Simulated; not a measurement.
# TiAl: 7 runs along one coordinate

System: TiAl (2 atoms in the cell).
Method: DFT LDA, scalar-relativistic, plane waves, PAW, no spin polarisation.

The 7 runs differ only in the geometry, by a shift of atoms along one path in a fixed cell. The shift s is measured from run 4: Al2 moves along the Cartesian direction (0.00, −1.00, 0.00), and Ti1 with it in fixed proportion. The structure derives from a Materials Project entry.

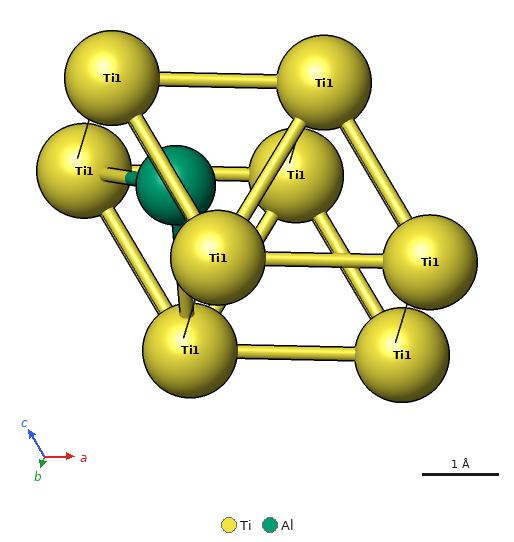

Figure 1. The structure of run 4 (ball-and-stick view of the cell of the calculation, set on other vectors, seen at an oblique angle; atoms are numbered from 1 in the order of the input).

## Input of run 4
```yaml
crystal:
  lattice:
    - [2.8119099887, 0.0, 0.0]
    - [-1.4059549943, 2.4351854834, 0.0]
    - [0.0, 0.0, 4.5908878731]
  atoms:
    - { symbol: Ti, position: [0.0481105505, 0.0, 0.0] }
    - { symbol: Al, position: [0.2479820949, 0.6666666667, 0.5] }
basis:
  ecutwfc: 520.0
kpoints:
  mp_grid: { grid: [18, 18, 10] }
hamiltonian:
  xc: lda
scf:
  occupations: { method: gaussian, width: 0.15 }
output:
  forces: true
  stress: true
  eigenvalues: true
```

Command:
```bash
dft run input.yaml --threads 1 --pin off --max-ram 2048MiB --backend cpu --events-out ev --progress --plain --runs-dir out
```

Lattice vectors (Å) and fractional positions of run 4:
```
   2.811910    0.000000    0.000000
  -1.405955    2.435185    0.000000
   0.000000    0.000000    4.590888
Ti  0.048111  0.000000  0.000000
Al  0.247982  0.666667  0.500000
```

Run 6 differs from it as follows:
```diff
-    - { symbol: Ti, position: [0.0481105505, 0.0, 0.0] }
-    - { symbol: Al, position: [0.2479820949, 0.6666666667, 0.5] }
+    - { symbol: Ti, position: [0.0666283101, 0.0370355191, 0.0] }
+    - { symbol: Al, position: [0.2151303879, 0.6009632527, 0.5] }
```

## Results, with one run withheld

| run | shift s of Al2 (Å) | free energy per atom, from the lowest run given (meV) | pressure (GPa) | force along the path (eV/Å) |
| --- | --- | --- | --- | --- |
| 1 | −0.2400 | 119.96 | 2.96 | 0.978 |
| 2 | −0.1600 | 79.92 | 2.32 | 0.998 |
| 3 | −0.0800 | 42.27 | 1.71 | 0.857 |
| 4 | 0.0000 | 13.56 | 1.25 | 0.553 |
| 5 | 0.0800 | 0.00 | 1.05 | 0.104 |
| 6 | 0.1600 | ? | ? | ? |
| 7 | 0.2400 | 37.10 | 1.68 | −1.068 |

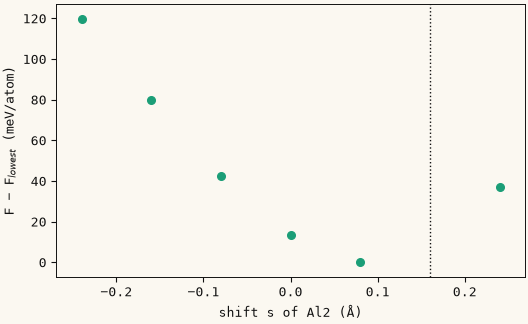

Figure 2. Free energy per atom of the runs given; the dotted line marks run 6.

Fit the runs given and predict run 6.

A cubic polynomial in the coordinate, fitted to the 6 runs given, misses them by at most 0.30 meV per atom. With x = s + 0.0267, it reads F = 22.052 − 334.2 x + 977.52 x² + 1828.4 x³ (meV per atom). At run 6 it gives 5.63 meV per atom, and the run itself gives 6.73. The slope of the fit gives a force −dF/ds of −0.444 eV/Å along the path (summed over the atoms that move), and the printed forces give −0.454 eV/Å. The fit has its minimum at s = 0.0995 Å.

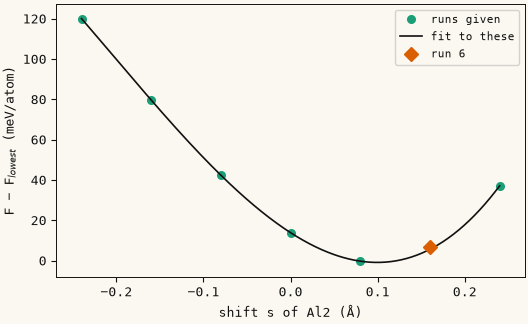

Figure 3. The fit and the withheld run.

## Output, shortened to warnings, some set-up lines, iterations and results (run 6)
```
Basis set: ecut = 520 eV, 833 PW (Γ)
Symmetry: 2 space group operations
k-points: 984 of 3240 (time reversal used)
Initial density: superposition of atomic densities (neutral atoms: chi_scale 0, normalization atom), corrected by the library's trained network
[...]
SCF iter   1: F=—  HF=-2963.581093 eV  |F-HF|=—  |Δ(HF+E_count)|=         —  Δρ=9.17e-3  dr2=3.61e-2  ethr=1.77e-3  ⟨swp⟩=5.0  Hψ=59701  notcnv=0
SCF iter   2: F=—  HF=-2963.577464 eV  |F-HF|=—  |Δ(HF+E_count)|=   3.63e-3  Δρ=5.96e-3  dr2=1.92e-2  ethr=2.41e-4  ⟨swp⟩=1.0  Hψ=19680  notcnv=0
SCF iter   3: F=—  HF=-2963.574143 eV  |F-HF|=—  |Δ(HF+E_count)|=   3.32e-3  Δρ=1.10e-3  dr2=6.96e-4  ethr=1.28e-4  ⟨swp⟩=2.0  Hψ=13885  notcnv=0
SCF iter   4: F=—  HF=-2963.573961 eV  |F-HF|=—  |Δ(HF+E_count)|=   1.83e-4  Δρ=2.99e-4  dr2=2.71e-5  ethr=4.64e-6  ⟨swp⟩=2.3  Hψ=16257  notcnv=0
SCF iter   5: F=—  HF=-2963.573956 eV  |F-HF|=—  |Δ(HF+E_count)|=   4.42e-6  Δρ=5.94e-5  dr2=7.72e-7  ethr=1.80e-7  ⟨swp⟩=2.2  Hψ=18031  notcnv=0
SCF iter   6: F=-2963.573956 eV  HF=-2963.573956 eV  |F-HF|=1.94e-9  |Δ(HF+E_count)|=   5.56e-8  Δρ=6.88e-6  dr2=1.02e-8  ethr=6.67e-10  ⟨swp⟩=5.3  Hψ=49895  notcnv=0
SCF 1 converged in 6 iterations: F = -2963.573956 eV  dr2 = 1.02e-8
SCF converged after 6 iterations
Free energy (F): -2963.573956 eV
Harris-Foulkes:  -2963.573956 eV  (|F-HF|=1.94e-9)
Internal energy: -2963.548751 eV  (E = F + TS)
E sigma→0 (E₀):  -2963.561354 eV
Entropy (-TS):   -0.025205 eV (-12.603 meV/atom)
Fermi energy:    10.955490 eV
--- Per-component energies (eV) ---
  E_band       = -158.741113
  E_kinetic    = 297.929675
  E_local      = -1136.637154  (includes V_loc(G=0)·N_el)
  E_nonlocal   = 23.688529
  E_hartree    = 492.402610
  E_xc         = -136.985446
  E_vxc        = -152.189934  (∫ρ·V_xc dr)
  E_paw        = -1442.835687  (= ΣΔE_a)
  E_vpaw       = -176.339287  (= ΣTr[D̂ρ^β])
  E_aug_tail   = 0.000056  (compensation charges beyond the density's cutoff)
  E_ewald      = -1061.493002
  E_core_change = 0.381667  (= ΣΔE_core)
  E_smearing   = -0.025205  (= −TS)
  E_closure    = -0.000000  (closes the sum)
  Σ components = -2963.573956   (vs F -2963.573956, Δ=0.00e0)
--- Forces (eV/Å), atoms counted from 1 ---
  atom   1  Ti    -0.26479401    -0.29054076     0.00000000
  atom   2  Al     0.26480713     0.29055388     0.00000000
  max |Σ_I F_I| component: 1.31e-5 eV/Å
--- Stress (GPa, compression-positive) ---
       -3.954202      -6.395512       0.000000
       -6.395512       4.062377       0.000000
        0.000000       0.000000       3.420667
  P = ⅓ Tr σ = 1.1763 GPa (11.763 kbar)
```

Time and hardware: 7 timed runs behind this (LDA single point; inputs of 2 atoms) needed 19 s of wall time each, on one thread of Intel Xeon 6975P-C (Granite Rapids). The hosts were shared, so the times are rough. The program was a development build.
